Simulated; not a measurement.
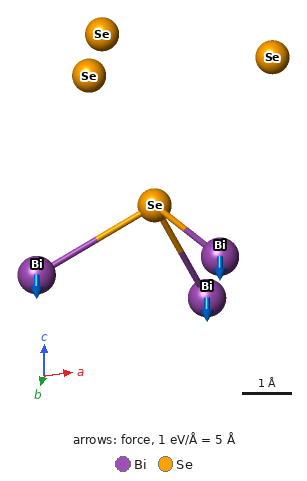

Starting geometry of crystalline BiSe (set up in P-3m1) with the computed forces as blue arrows. Style: ball-and-stick. Shown: the atoms within 4.2 Å of the atom that moves most (axes of the cell of the calculation), from a free direction.

All numbers below come from DFT PBEsol, scalar-relativistic, plane waves, PAW. (plane-wave cutoff 420 eV; k-point mesh 12 × 12 × 2; occupations gaussian; smearing width 0.1 eV; no spin polarisation; cell and atoms relaxed; force threshold 0.005 eV/Å; at most 80 steps)

Question: What follows when this structure is relaxed?

Answer: It isn't relaxed: the largest force vector, on Bi atoms, is 0.17 eV/Å. The final displacements have little in common with the starting forces (cosine between the two patterns 0.08). The largest moves relative to the cell, 0.23 Å, are those of Se atoms. Largest moves by element: Se 0.23 Å, Bi 0.13 Å. The drawn cell changes as follows: a = b 4.228 → 4.203 Å (−0.6 %), c 24.147 → 22.781 Å (−5.7 %); the volume changes by −6.7 %. Near-neighbour distances that change, for instance: Bi–Se 2.866 → 2.861 Å. The space group stays P-3m1 (No. 164). After 6 accepted moves (8 points after the start) the energy has fallen by 11.9 meV per atom. Largest force component: 0.17 eV/Å at the start, 0.0046 eV/Å at the end. The pressure goes from −1.35 to 0.00 GPa. The line search rejected the trial step at point 6 of the run, counted from 0. The SCF was repeated once at an unchanged geometry on a basis and grid sized afresh for the cell, which shifted the energy by 0.3 meV per atom at most.

Time and hardware: the PBEsol cell relaxation behind this (12 atoms in its input) took 4.9 min of wall time on 4 threads of Arm Neoverse V2, with a peak memory of 1.8 GiB. Command: `dft run input.yaml --threads 4 --pin off --max-ram 12288MiB --backend cpu --events-out ev --progress --plain --runs-dir out`. The host was shared, so the time is rough. The program was a development build.
